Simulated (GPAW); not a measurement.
System ScC (space group Fm-3m, No. 225); source of the atomic positions: a cell listed in the Materials Project, as set up for an electronic-structure calculation.

```cif
data_structure
_symmetry_space_group_name_H-M 'Fm-3m'
_symmetry_Int_Tables_number 225
_cell_length_a 4.6857
_cell_length_b 4.6857
_cell_length_c 4.6857
_cell_angle_alpha 90.000
_cell_angle_beta 90.000
_cell_angle_gamma 90.000
_cell_volume 102.88
loop_
_atom_site_label
_atom_site_type_symbol
_atom_site_symmetry_multiplicity
_atom_site_Wyckoff_symbol
_atom_site_fract_x
_atom_site_fract_y
_atom_site_fract_z
_atom_site_occupancy
Sc1 Sc 4 a 0.00000 0.00000 0.00000 1
C1 C 4 b 0.50000 0.00000 0.00000 1
```

Describe how the polyhedra about Sc are linked (bonds: C–Sc below 2.6 Å).

Sc: ScC6 octahedron, sharing corners with six neighbours and edges with twelve neighbours.

They form a three-dimensional framework of corner- and edge-sharing octahedra.

Centre to centre across a shared corner: 4.69 Å; across a shared edge: 3.31 Å.

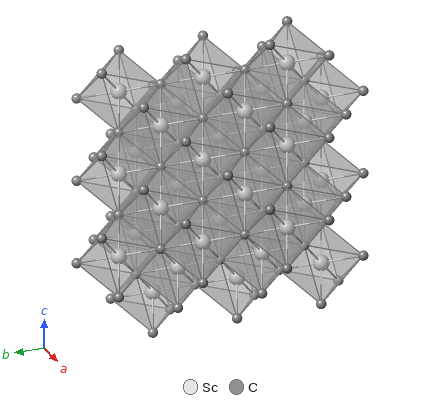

Polyhedra are drawn about Sc (bonds: C–Sc below 2.6 Å); other atoms are plain spheres.

The PBE single point behind this (2 atoms in its input) took 25 s of wall time on one thread of Arm Neoverse V1. The host was shared with other jobs, which can slow a run.
